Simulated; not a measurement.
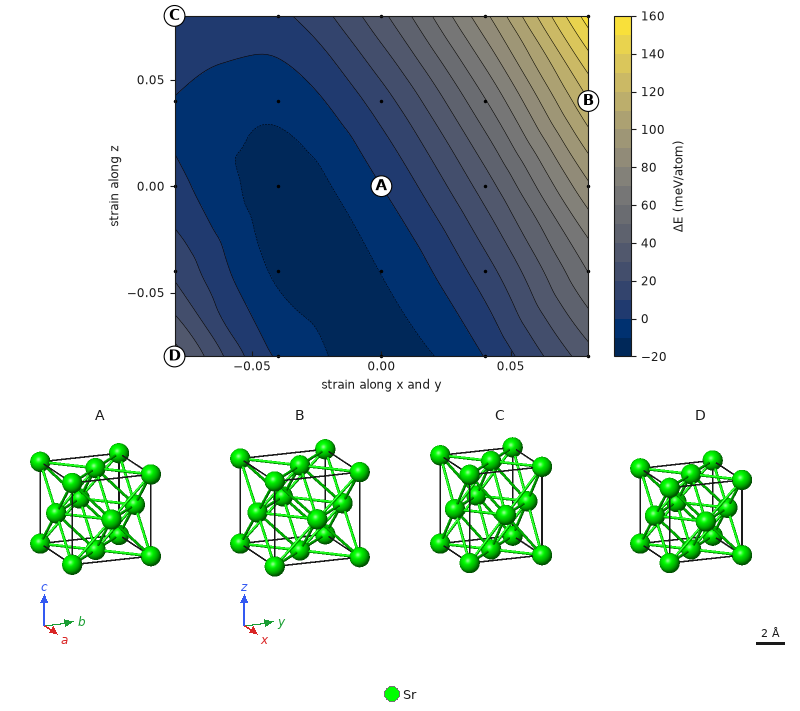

A scan of a crystal of Sr (Fm-3m): the cell is strained equally along x and y and separately along z, with the atoms kept at their fractional coordinates. x, y and z are the Cartesian axes of the input. The map is interpolated between the computed points (dots). The lettered frames are marked on it. The picture is a ball-and-stick view of the conventional cell (4 times the calculation's cell), seen slightly off an axis. Lengths and directions refer to the drawn axes.

Level of theory: DFT PBEsol, scalar-relativistic, plane waves, PAW. Settings: plane-wave cutoff 420 eV; k-point mesh 10 × 10 × 10; occupations gaussian; smearing width 0.03 eV; no spin polarisation. Energies (free energies at the smearing named) are counted from the cell as listed in its source, which wasn't relaxed.

Q: Describe the energy landscape.

A: In pairs of (strain along x and y; strain along z): the lowest computed point lies at (−0.040, 0.000) (−13.9 meV/atom), the highest at (0.080, 0.080) (155.2 meV/atom). The valley is tilted: raising the in-plane strain is made harder by raising the strain along z. Over the ranges scanned the energy rises more along the first axis, the in-plane strain. The pressure runs from −2.3 GPa at (0.080, 0.080) to 2.7 GPa at (−0.080, −0.080). The frames lie at A (0.000, 0.000): 0.0 meV/atom, B (0.080, 0.040): 119.5 meV/atom, C (−0.080, 0.080): 6.8 meV/atom, D (−0.080, −0.080): 44.7 meV/atom.

Time and hardware: 25 of the runs behind this (PBEsol single point) took 1.1 to 4.6 s of wall time each (median 2.4 s), on one thread of Arm Neoverse V1 or Arm Neoverse V2. Launch command: `dft run input.yaml --threads 1 --pin off --max-ram 2560MiB --backend cpu --events-out ev --progress --plain --runs-dir out`. The hosts were shared, and the program was a development build.
